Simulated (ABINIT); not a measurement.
# Positron calculation, with input and output: Ta₂N (part 1 of 2)

- system: Ta₂N (3 atoms in the cell)
- method: Kohn-Sham DFT of a periodic cell, LDA, JTH PAW LDA v2.0, no spin polarisation (ABINIT 10.8.3)

The structure derives from a Materials Project entry. Some settings of this run were made unusual or wrong on purpose. The geometry was changed: volume scaled by 0.92.

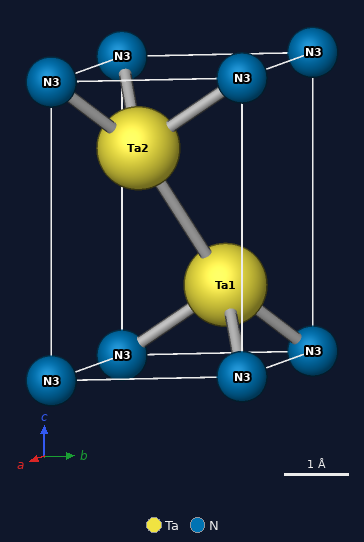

**Figure 1.** The structure as given in the input (ball-and-stick view of the cell of the calculation, seen slightly off an axis; atoms are numbered from 1 in the order of the input).

Outcome:

```json
{"quantity": "outcome", "value": "converged"}
{"quantity": "space group (tolerance 0.01 Å)", "value": "P-3m1 (164)"}
{"quantity": "electrons treated", "value": "31"}
{"quantity": "free energy", "value": "−3500.3504 eV"}
{"quantity": "positron lifetime (one of the program's estimates)", "value": "116.6 ps"}
{"quantity": "Fermi energy of the self-consistent step", "value": "4.223 eV"}
{"quantity": "gap on the k-point mesh", "value": "none (metallic)"}
{"quantity": "pressure", "value": "8.94 GPa"}
{"quantity": "largest force (length of the vector)", "value": "0.005 eV/Å"}
{"quantity": "hardware", "value": "1 thread of Arm Neoverse V1, 24 GiB of memory available, shared host"}
```

What went wrong:

Some settings of this run were drawn to be unusual or wrong (occopt2 set to 1 (from 2); nband2 set to 8 (from 1); occ2 removed). It converged; results that depend on the unusual settings are not reference values. Points of doubt noted for this run: PAW basis incomplete for positron.

Input file:
```
# Datasets
ndtset 2

# Pseudopotentials
pp_dirpath "./"
pseudos "Ta.LDA_PW-JTH.xml, N.LDA_PW-JTH.xml"

# Structure
structure "poscar:POSCAR"
natom 3
chkprim 0
chksymtnons 0
tolsym 1.0e-6

# Plane-wave basis
ecut 22.0
pawecutdg 44.0

# Exchange and correlation
ixc 7

# SCF cycle
nstep 75

# Output
iomode 3
prteig 0
prtebands 0
prtwf 0

# Dataset 1: electrons
kptopt1 1
ngkpt1 7 7 4
nshiftk1 1
shiftk1 0.0 0.0 0.0
nband1 20
occopt1 3
tsmear1 0.00183747
tolvrs1 1.0e-10
prtden1 1

# Dataset 2: positron in the electrons' density
positron2 1
ixcpositron2 31
getden2 1
kptopt2 0
nkpt2 1
kpt2 0.0 0.0 0.0
nband2 8
occopt2 1
posocc2 1.0
toldfe2 1.0e-7
nline2 10
nnsclo2 2
optforces2 0
optstress2 0
prtden2 0
```

File POSCAR:
```
Ta2N
1.0
    3.0275343183      0.0000000000      0.0000000000
   -1.5137671592      2.6219216304      0.0000000000
    0.0000000000      0.0000000000      4.7363529421
Ta N
2 1
Direct
    0.3333333333      0.6666666667      0.2547110000  Ta
    0.6666666667      0.3333333333      0.7452890000  Ta
    0.0000000000      0.0000000000      0.0000000000  N
```

Command:
```bash
abinit run.abi > log 2>&1
```

What the program printed:
```
.Version 10.8.3 of ABINIT
 DATASET    1 : space group P-3 m 1 (#164); Bravais hP (primitive hexag.)
================================================================================
 Values of the parameters that define the memory need for DATASET  1.
     intxc =       0    ionmov =       0      iscf =      17    lmnmax =      18
     lnmax =       6     mgfft =      40  mpssoang =       3    mqgrid =    3001
     natom =       3  nloc_mem =       2    nspden =       1   nspinor =       1
    nsppol =       1      nsym =      12    n1xccc =       1    ntypat =       2
    occopt =       3   xclevel =       1
       mpw =        1274          nfft =       29160          nkpt =          28
 PAW method is used; the additional fine FFT grid is defined by:
   mgfftf=        54    nfftf =     69984
================================================================================
================================================================================

 DATASET    2 : space group P-3 m 1 (#164); Bravais hP (primitive hexag.)
================================================================================
 Values of the parameters that define the memory need for DATASET  2.
     intxc =       0    ionmov =       0      iscf =      17    lmnmax =      18
     lnmax =       6     mgfft =      40  mpssoang =       3    mqgrid =    3001
     natom =       3  nloc_mem =       2    nspden =       1   nspinor =       1
    nsppol =       1      nsym =      12    n1xccc =       1    ntypat =       2
    occopt =       1   xclevel =       1
       mpw =         622          nfft =       29160          nkpt =           1
 PAW method is used; the additional fine FFT grid is defined by:
   mgfftf=        54    nfftf =     69984
================================================================================
================================================================================

--------------------------------------------------------------------------------
------------- Echo of variables that govern the present computation ------------
--------------------------------------------------------------------------------
 -outvars: echo values of preprocessed input variables --------
            acell      1.0000000000E+00  1.0000000000E+00  1.0000000000E+00 Bohr
              amu      1.80947900E+02  1.40067400E+01
          chkprim           0
      chksymtnons           0
             ecut      2.20000000E+01 Hartree
           getden1          0
           getden2          1
              ixc           7
      ixcpositron1          1
      ixcpositron2         31
           jdtset        1    2
           kptopt1          1
           kptopt2          0
         kptrlatt        7    0    0      0    7    0      0    0    4
          kptrlen1     3.58016396E+01
          kptrlen2     3.00000000E+01
            natom           3
            nband1         20
            nband2          8
           ndtset           2
            ngfft          27      27      40
          ngfftdg          36      36      54
             nkpt1         28
             nkpt2          1
            nline1          4
            nline2         10
           nnsclo1          0
           nnsclo2          2
            nstep          75
             nsym          12
           ntypat           2
           occopt1          3
           occopt2          1
        optforces1          2
        optforces2          0
        optstress1          1
        optstress2          0
        pawecutdg      4.40000000E+01 Hartree
         positron1          0
         positron2          1
           prtden1          1
           prtden2          0
        prtebands           0
           prteig           0
            prtwf           0
            rprim      5.7212106984E+00  0.0000000000E+00  0.0000000000E+00
                      -2.8606053493E+00  4.9547138050E+00  0.0000000000E+00
                       0.0000000000E+00  0.0000000000E+00  8.9504098962E+00
           shiftk1     0.00000000E+00  0.00000000E+00  0.00000000E+00
           shiftk2     5.00000000E-01  5.00000000E-01  5.00000000E-01
          spgroup         164
           toldfe1     0.00000000E+00 Hartree
           toldfe2     1.00000000E-07 Hartree
           tolsym      1.00000000E-06
           tolvrs1     1.00000000E-10
           tolvrs2     0.00000000E+00
           tsmear1     1.83747000E-03 Hartree
           tsmear2     1.00000000E-02 Hartree
            typat      1  1  2
           useylm           1
           xangst     -3.3333288716E-11  1.7479477536E+00  1.2064011942E+00
                       1.5137671591E+00  8.7397387680E-01  3.5299517479E+00
                       0.0000000000E+00  0.0000000000E+00  0.0000000000E+00
            xcart     -6.2990786549E-11  3.3031425367E+00  2.2797678551E+00
                       2.8606053492E+00  1.6515712683E+00  6.6706420411E+00
                       0.0000000000E+00  0.0000000000E+00  0.0000000000E+00
             xred      3.3333333333E-01  6.6666666667E-01  2.5471100000E-01
                       6.6666666667E-01  3.3333333333E-01  7.4528900000E-01
                       0.0000000000E+00  0.0000000000E+00  0.0000000000E+00
            znucl       73.00000    7.00000

================================================================================

 chkinp: Checking input parameters for consistency, jdtset=   1.

 chkinp: Checking input parameters for consistency, jdtset=   2.

================================================================================
== DATASET  1 ==================================================================

--- !DatasetInfo
iteration_state: {dtset: 1, }
dimensions: {natom: 3, nkpt: 28, mband: 20, nsppol: 1, nspinor: 1, nspden: 1, mpw: 1274, }
cutoff_energies: {ecut:  22.0, pawecutdg:  44.0, }
electrons: {nelect:   3.10000000E+01, charge:   0.00000000E+00, occopt:   3.00000000E+00, tsmear:   1.83747000E-03, }
meta: {optdriver: 0, ionmov: 0, optcell: 0, iscf: 17, paral_kgb: 0, }
...

 Exchange-correlation functional for the present dataset will be:
  LDA: Perdew-Wang 92 LSD fit to Ceperley-Alder data - ixc=7
  J.P.Perdew and Y.Wang, PRB 45, 13244 (1992)

 Real(R)+Recip(G) space primitive vectors, cartesian coordinates (Bohr,Bohr^-1):
 R(1)=  5.7212107  0.0000000  0.0000000  G(1)=  0.1747882  0.1009140  0.0000000
 R(2)= -2.8606053  4.9547138  0.0000000  G(2)=  0.0000000  0.2018280  0.0000000
 R(3)=  0.0000000  0.0000000  8.9504099  G(3)=  0.0000000  0.0000000  0.1117267
 Unit cell volume ucvol=  2.5371693E+02 bohr^3
 Angles (23,13,12)=  9.00000000E+01  9.00000000E+01  1.20000000E+02 degrees

 Coarse grid specifications (used for wave-functions):

 getcut: wavevector=  0.0000  0.0000  0.0000  ngfft=  27  27  40
         ecut(hartree)=     22.000   => boxcut(ratio)=   2.11661

 Fine grid specifications (used for densities):

 getcut: wavevector=  0.0000  0.0000  0.0000  ngfft=  36  36  54
         ecut(hartree)=     44.000   => boxcut(ratio)=   2.02050

--- Pseudopotential description ------------------------------------------------
- pspini: atom type   1  psp file is ./Ta.LDA_PW-JTH.xml
 Pseudopotential format is: paw10
 basis_size (lnmax)=  6 (lmn_size= 18), orbitals=   0   0   1   1   2   2
 Spheres core radius: rc_sph= 2.41973345
 Shapefunction is SIN type: shapef(r)=[sin(pi*r/rshp)/(pi*r/rshp)]**2
 Radius for shape functions =  2.11065461
 Compensation charge density is not taken into account in XC energy/potential

- pspini: atom type   2  psp file is ./N.LDA_PW-JTH.xml
 Pseudopotential format is: paw10
 basis_size (lnmax)=  4 (lmn_size=  8), orbitals=   0   0   1   1
 Spheres core radius: rc_sph= 1.20497474
 Shapefunction is SIN type: shapef(r)=[sin(pi*r/rshp)/(pi*r/rshp)]**2
 Radius for shape functions =  1.00243812
 Compensation charge density is not taken into account in XC energy/potential

   4.78550614E+03                                ecore*ucvol(ha*bohr**3)
--------------------------------------------------------------------------------

================================================================================

--- !BeginCycle
iteration_state: {dtset: 1, }
solver: {iscf: 17, nstep: 75, nline: 4, wfoptalg: 10, }
tolerances: {tolvrs: 1.00E-10, }
...

     iter   Etot(hartree)      deltaE(h)  residm     nres2
 ETOT  1  -122.57866012358    -1.226E+02 1.010E+01 1.879E+01
 ETOT  2  -128.96802734387    -6.389E+00 1.241E-01 1.142E+02
 ETOT  3  -128.74691230783     2.211E-01 5.101E-02 4.564E+01
 ETOT  4  -128.63836385731     1.085E-01 3.658E-02 2.000E+00
 ETOT  5  -128.69123938420    -5.288E-02 1.058E-02 1.996E+01
 ETOT  6  -128.65456398649     3.668E-02 8.971E-03 1.048E+01
 ETOT  7  -128.63551974301     1.904E-02 5.789E-03 8.548E-01
 ETOT  8  -128.63559125803    -7.152E-05 6.116E-03 6.238E-02
 ETOT  9  -128.63555554069     3.572E-05 2.293E-03 2.933E-02
 ETOT 10  -128.63550548441     5.006E-05 3.961E-03 3.201E-03
 ETOT 11  -128.63550463970     8.447E-07 6.730E-04 3.507E-04
 ETOT 12  -128.63550422885     4.108E-07 1.899E-03 8.274E-05
 ETOT 13  -128.63550414585     8.299E-08 5.584E-04 1.026E-06
 ETOT 14  -128.63550415332    -7.463E-09 7.752E-04 2.296E-06
 ETOT 15  -128.63550415151     1.808E-09 2.998E-04 2.104E-07
 ETOT 16  -128.63550415213    -6.182E-10 3.405E-04 8.413E-09
 ETOT 17  -128.63550415238    -2.557E-10 1.533E-04 8.443E-10
 ETOT 18  -128.63550415250    -1.158E-10 1.670E-04 3.135E-10
 ETOT 19  -128.63550415255    -5.198E-11 1.425E-04 2.461E-11

 At SCF step   19       nres2   =  2.46E-11 < tolvrs=  1.00E-10 =>converged.

 Cartesian components of stress tensor (hartree/bohr^3)
  sigma(1 1)= -3.29376541E-04  sigma(3 2)=  0.00000000E+00
  sigma(2 2)= -3.29376536E-04  sigma(3 1)=  0.00000000E+00
  sigma(3 3)= -2.53097909E-04  sigma(2 1)=  1.41139816E-12

--- !ResultsGS
iteration_state: {dtset: 1, }
comment   : Summary of ground state results
lattice_vectors:
- [  5.7212107,   0.0000000,   0.0000000, ]
- [ -2.8606053,   4.9547138,   0.0000000, ]
- [  0.0000000,   0.0000000,   8.9504099, ]
lattice_lengths: [   5.72121,    5.72121,    8.95041, ]
lattice_angles: [ 90.000,  90.000, 120.000, ] # degrees, (23, 13, 12)
lattice_volume:   2.5371693E+02
convergence: {deltae: -5.198E-11, res2:  2.461E-11, residm:  1.425E-04, diffor: null, }
etotal    :  -1.28635504E+02
entropy   :   0.00000000E+00
fermie    :   1.55198992E-01
cartesian_stress_tensor: # hartree/bohr^3
- [ -3.29376541E-04,   1.41139816E-12,   0.00000000E+00, ]
- [  1.41139816E-12,  -3.29376536E-04,   0.00000000E+00, ]
- [  0.00000000E+00,   0.00000000E+00,  -2.53097909E-04, ]
pressure_GPa:   8.9425E+00
xred      :
- [  3.3333E-01,   6.6667E-01,   2.5471E-01, Ta]
- [  6.6667E-01,   3.3333E-01,   7.4529E-01, Ta]
- [  0.0000E+00,   0.0000E+00,   0.0000E+00,  N]
cartesian_forces: # hartree/bohr
- [ -2.51009363E-28,   5.79681293E-28,  -8.93600895E-05, ]
- [ -6.27523407E-29,  -6.15911374E-28,   8.93600895E-05, ]
- [  3.13761704E-28,   3.62300808E-29,  -0.00000000E+00, ]
force_length_stats: {min:   3.15846522E-28, max:   8.93600895E-05, mean:   5.95733930E-05, }
...

 Integrated electronic density in atomic spheres:
```
